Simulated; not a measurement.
**Energy of TiSi$_{2}$ along an even scaling of the cell**

System: TiSi$_{2}$ (6 atoms in the cell).
Method: Kohn-Sham DFT of a periodic cell, PBEsol, built-in PAW, no spin polarisation.

The 5 runs differ only in the geometry, by an even scaling of the cell at fixed fractional positions. The structure derives from a Materials Project entry.

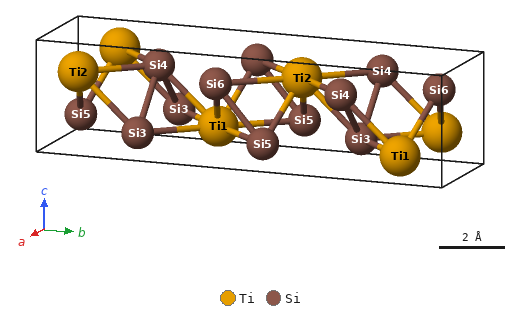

Figure 1. The structure of run 3 (ball-and-stick view of the cell 2 times as large as that of the calculation, set on its symmetry axes, seen slightly off an axis; atoms are numbered from 1 in the order of the input).

**Input of run 3**
```yaml
crystal:
  lattice:
    - [1.765105025, -6.759281535, 0.0]
    - [1.765105025, 6.759281535, 0.0]
    - [0.0, 0.0, 3.56517397]
  atoms:
    - { symbol: Ti, position: [0.10311808, 0.89688192, 0.25] }
    - { symbol: Ti, position: [0.89688192, 0.10311808, 0.75] }
    - { symbol: Si, position: [0.75031482, 0.24968518, 0.25] }
    - { symbol: Si, position: [0.24968518, 0.75031482, 0.75] }
    - { symbol: Si, position: [0.44174855, 0.55825145, 0.25] }
    - { symbol: Si, position: [0.55825145, 0.44174855, 0.75] }
hamiltonian:
  xc: pbesol
  pseudopotentials: { kind: paw }
kpoints:
  mp_grid: { grid: [8, 8, 8] }
scf:
  occupations: { method: fermi_dirac, width: 0.05 }
output:
  forces: true
  stress: true
  eigenvalues: true
```

Command:
```bash
dft run input.yaml --threads 2 --pin off --max-ram 5632MiB --backend cpu --events-out ev --progress --plain --runs-dir out
```

Run 2 differs from it as follows:
```diff
-    - [1.765105025, -6.759281535, 0.0]
-    - [1.765105025, 6.759281535, 0.0]
-    - [0.0, 0.0, 3.56517397]
+    - [1.7532583256, -6.7139158625, 0.0]
+    - [1.7532583256, 6.7139158625, 0.0]
+    - [0.0, 0.0, 3.541245907]
```

**Results, with one run withheld**

| run | volume per atom (Å³) | free energy per atom, from the lowest run given (meV) | pressure (GPa) |
| --- | --- | --- | --- |
| 1 | 13.328 | 13.21 | 7.68 |
| 2 | 13.895 | ? | ? |
| 3 | 14.179 | 0.00 | −2.18 |
| 4 | 14.746 | 16.94 | −7.21 |
| 5 | 15.029 | 31.62 | −9.35 |

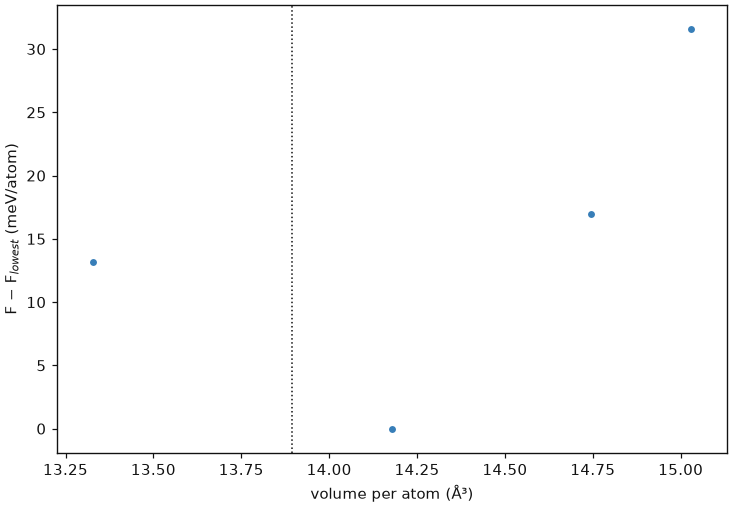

Figure 2. Free energy per atom of the runs given; the dotted line marks run 2.

Fit the runs given and predict run 2.

A quadratic polynomial in V^(−2/3) (the Birch–Murnaghan form), fitted to the 4 runs given, misses them by at most 0.02 meV per atom. With x = V^(−2/3) − 0.16977 Å⁻², it reads F = 2.0013 − 2596.2 x + 4.8953e+05 x² (meV per atom). At run 2 it gives −1.27 meV per atom, and the run itself gives −1.30. The slope of the fit gives a pressure −dF/dV of 0.78 GPa there, and the run prints 0.76 GPa. The fit has its minimum at 13.967 Å³ per atom, where V d²F/dV² gives 148 GPa. Cell shape and fractional positions are held, so this is the stiffness under even scaling; the relaxed bulk modulus wasn't computed.

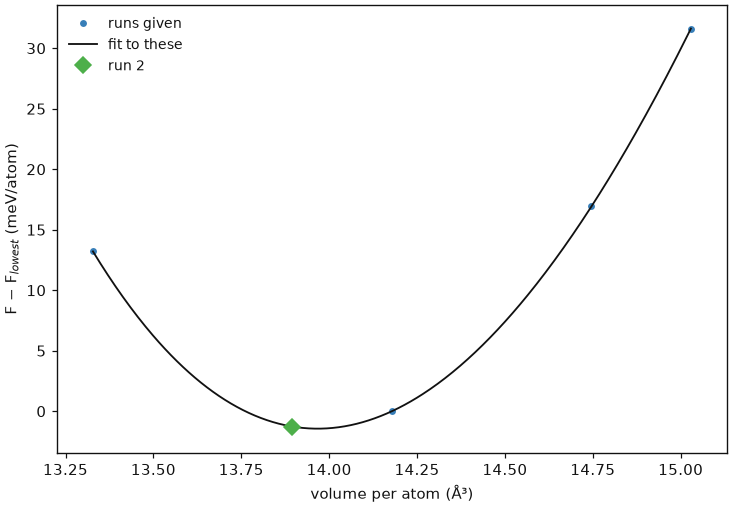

Figure 3. The fit and the withheld run.

**Output, shortened to warnings, some set-up lines, iterations and results (run 2)**
```
Basis set: ecut = 420 eV, 1621 PW (Γ), exchange–correlation on 96×96×48 points (8 copies of the dense FFT grid, shifted against one another)
Symmetry: 8 space group operations
k-points: 105 of 512
Initial density: superposition of atomic densities (neutral atoms: chi_scale 0, normalization atom), corrected by the library's trained network
[...]
SCF iter   1: F=—  HF=-7437.806537 eV  |F-HF|=—  |Δ(HF+E_count)|=         —  Δρ=5.21e-3  dr2=4.16e-2  ethr=1.77e-3  ⟨swp⟩=6.3  Hψ=13906  notcnv=0
SCF iter   2: F=—  HF=-7437.801287 eV  |F-HF|=—  |Δ(HF+E_count)|=   5.25e-3  Δρ=2.80e-3  dr2=1.27e-2  ethr=1.04e-4  ⟨swp⟩=1.2  Hψ=3595  notcnv=0
SCF iter   3: F=—  HF=-7437.799139 eV  |F-HF|=—  |Δ(HF+E_count)|=   2.15e-3  Δρ=3.54e-4  dr2=3.49e-4  ethr=3.17e-5  ⟨swp⟩=2.4  Hψ=4180  notcnv=0
SCF iter   4: F=—  HF=-7437.799074 eV  |F-HF|=—  |Δ(HF+E_count)|=   6.51e-5  Δρ=1.26e-4  dr2=2.28e-5  ethr=8.71e-7  ⟨swp⟩=2.1  Hψ=3406  notcnv=0
SCF iter   5: F=—  HF=-7437.799109 eV  |F-HF|=—  |Δ(HF+E_count)|=   3.58e-5  Δρ=3.19e-5  dr2=1.57e-6  ethr=5.71e-8  ⟨swp⟩=2.1  Hψ=3637  notcnv=0
SCF iter   6: F=-7437.799109 eV  HF=-7437.799109 eV  |F-HF|=2.34e-8  |Δ(HF+E_count)|=   2.14e-7  Δρ=6.91e-6  dr2=4.62e-8  ethr=2.50e-10  ⟨swp⟩=4.2  Hψ=11631  notcnv=0
SCF 1 converged in 6 iterations: F = -7437.799109 eV  dr2 = 4.62e-8
SCF converged after 6 iterations
Free energy (F): -7437.799109 eV
Harris-Foulkes:  -7437.799109 eV  (|F-HF|=2.34e-8)
Internal energy: -7437.787350 eV  (E = F + TS)
E sigma→0 (E₀):  -7437.793230 eV
Entropy (-TS):   -0.011759 eV (-1.960 meV/atom)
Fermi energy:    13.188206 eV
--- Per-component energies (eV) ---
  E_band       = -212.769052
  E_kinetic    = 723.198171
  E_local      = -2050.241584  (includes V_loc(G=0)·N_el)
  E_nonlocal   = 121.959520
  E_hartree    = 893.859170
  E_xc         = -421.502271
  E_vxc        = -442.707067  (∫ρ·V_xc dr)
  E_paw        = -4041.769997  (= ΣΔE_a)
  E_vpaw       = -352.696043  (= ΣTr[D̂ρ^β])
  E_aug_tail   = 0.000264  (compensation charges beyond the density's cutoff)
  E_ewald      = -2663.695635
  E_core_change = 0.405011  (= ΣΔE_core)
  E_smearing   = -0.011759  (= −TS)
  E_closure    = 0.000000  (closes the sum)
  Σ components = -7437.799109   (vs F -7437.799109, Δ=0.00e0)
--- Forces (eV/Å), atoms counted from 1 ---
  atom   1  Ti     0.00000000     0.06163121    -0.00000000
  atom   2  Ti    -0.00000000    -0.06163121     0.00000000
  atom   3  Si    -0.00000000    -0.01507443     0.00000000
  atom   4  Si     0.00000000     0.01507443    -0.00000000
  atom   5  Si     0.00000000     0.27666525    -0.00000000
  atom   6  Si    -0.00000000    -0.27666525     0.00000000
  max |Σ_I F_I| component: 0.00e0 eV/Å
--- Stress (GPa, compression-positive) ---
        0.644596      -0.000000       0.000000
       -0.000000      -0.035471       0.000000
        0.000000       0.000000       1.684188
  P = ⅓ Tr σ = 0.7644 GPa (7.644 kbar)
```
